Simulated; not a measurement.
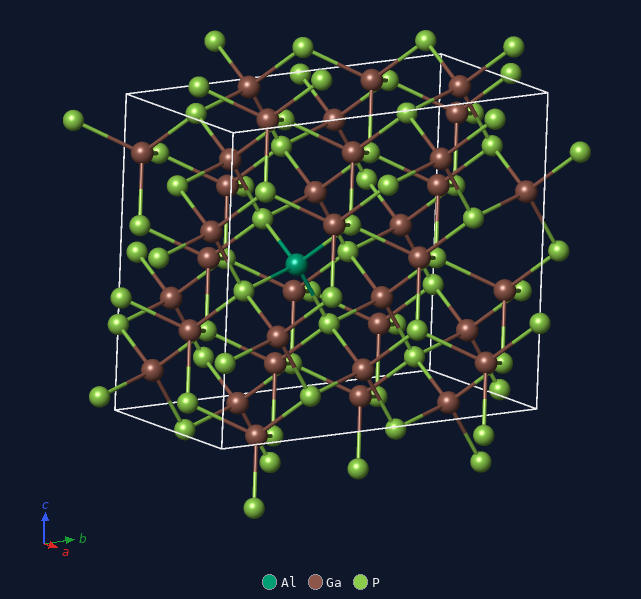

Ball-and-stick model, viewed slightly off an axis. The outline marks the simulation cell. Some neighbours outside the box are added. Cell: a = 10.056 Å, b = 10.056 Å, c = 10.056 Å, α = 83.90°, β = 83.90°, γ = 83.90°.

Its composition is AlGa₂₃P₂₄. It takes space group R3 (No. 146) on a rhombohedral (trigonal R) lattice. Content of the cell: 1 Al, 23 Ga, 24 P (Z = 1). Each Al has four P in a tetrahedral arrangement at about 2.4 Å. Ga is linked to four P in a tetrahedral arrangement at about 2.4 Å. Counting atoms within bonding range gives coordination numbers of P 4. The bonds build a three-dimensional framework.

The starting point was a structure listed in the Materials Project, repeated into a supercell with a point defect put in. The atoms were relaxed in a fixed cell with the program, DFT PBE, scalar-relativistic, plane waves, PAW.

Timing: a run of the PBE relaxation behind this (48 atoms in its input) took 58 s on 4 threads of Arm Neoverse V2, with a peak memory of 2.6 GiB. The host was shared, and the program was a development build.
